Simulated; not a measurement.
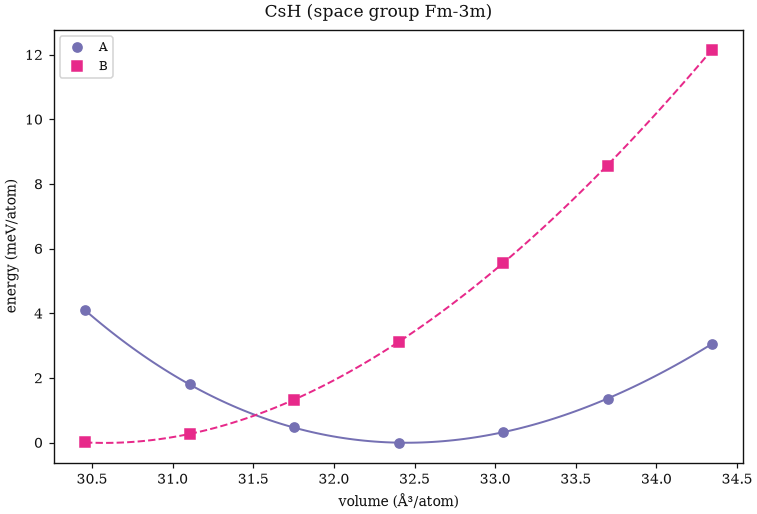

Plotted: energy against volume, with one curve for each functional, for CsH (space group Fm-3m). The labels are replaced by letters. In alphabetical order the cases are: PBEsol; r2SCAN.

Calculation: plane-wave DFT, no spin polarisation; energies at scaled volumes of the given cell, shape and fractions fixed, counted from the fit's minimum, third-order Birch-Murnaghan fit. All runs: no spin polarisation.

- k mesh: 7×7×7
- occupations: Fermi–Dirac
- smearing width: 0.05 eV
- potentials: built-in PAW

Q: Which letter stands for which functional?

A: A: r2SCAN; B: PBEsol.

Time and hardware: 16 timed runs behind this (inputs of 2 atoms) needed 0.62 to 13 s of wall time each (median 1.7 s), on 2 threads of Arm Neoverse V2. The hosts were shared, and the program was a development build.
